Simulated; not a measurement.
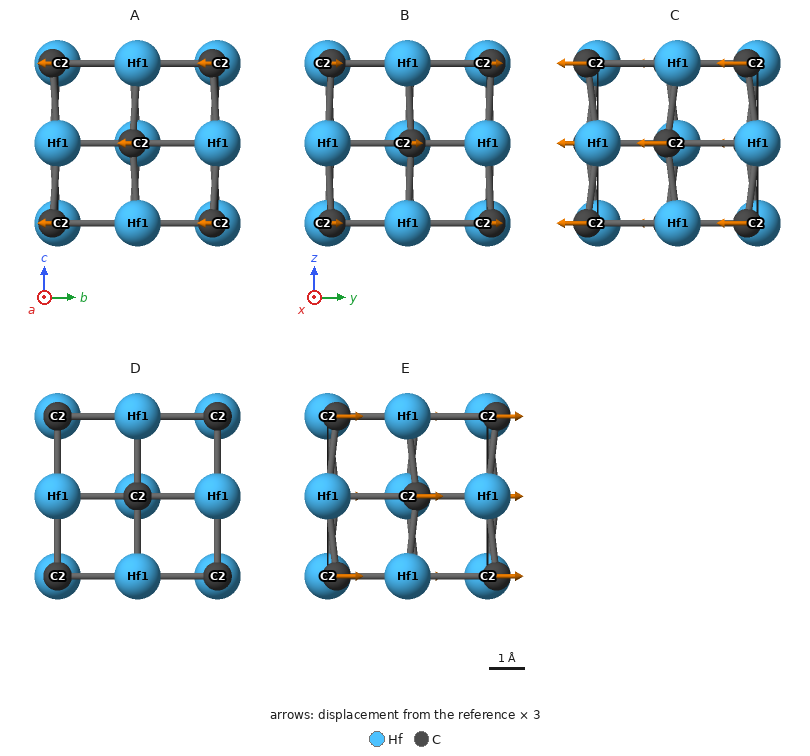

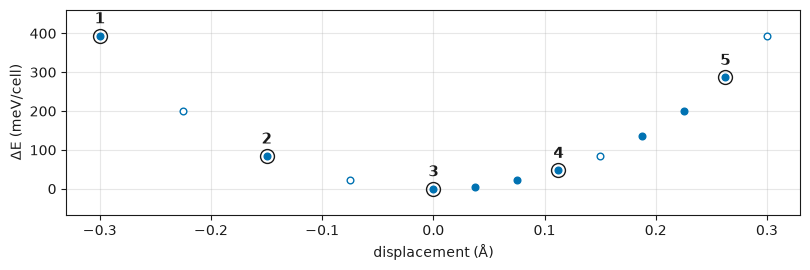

Crystalline HfC (Fm-3m): the whole C sublattice is shifted rigidly, along Cartesian [0 1 0], all else fixed. The frames are shuffled; the numbered points of the plot belong to them. Hollow markers are points alike by symmetry, not computed again. The picture is a ball-and-stick view of the conventional cell (4 times the calculation's cell), seen along the a axis. Orange arrows: displacements from the reference. Lengths and directions refer to the drawn axes.

Computed with an electronic-structure code, DFT PBEsol, scalar-relativistic, plane waves, PAW. Settings: plane-wave cutoff 420 eV; k-point mesh 18 × 18 × 18; occupations gaussian; smearing width 0.15 eV; no spin polarisation. Energies (free energies at the smearing named) are counted from the cell as listed in its source, which wasn't relaxed.

### Match the frames to the points.

Point 1 is frame C (the displacement −0.30 Å, 394 meV/cell); 2 is frame A (the displacement −0.15 Å, 84 meV/cell); 3 is frame D (the displacement 0.00 Å, 0 meV/cell); 4 is frame B (the displacement 0.1125 Å, 47 meV/cell); 5 is frame E (the displacement 0.2625 Å, 287 meV/cell). Of the computed points the lowest is at the displacement 0.00 Å, 0 meV/cell. At the ends of the scan the energy is 394 meV/cell (−0.30 Å) and 394 meV/cell (0.30 Å). A fit over the points gives a curvature at zero of about 7.6 eV/Å² per cell. The well is symmetric. At the highest point the shortest interatomic distance is 2.02 Å, against 2.33 Å in the reference. The distortion takes the space group from Fm-3m to I4mm.

Time and hardware: 9 of the runs behind this (PBEsol single point; inputs of 2 atoms) took 8.2 to 24 s of wall time each (median 23 s), on one thread of Arm Neoverse V1. Launch command: `dft run input.yaml --threads 1 --pin off --max-ram 2560MiB --backend cpu --events-out ev --progress --plain --runs-dir out`. The hosts were shared with other jobs. The program was a development build.
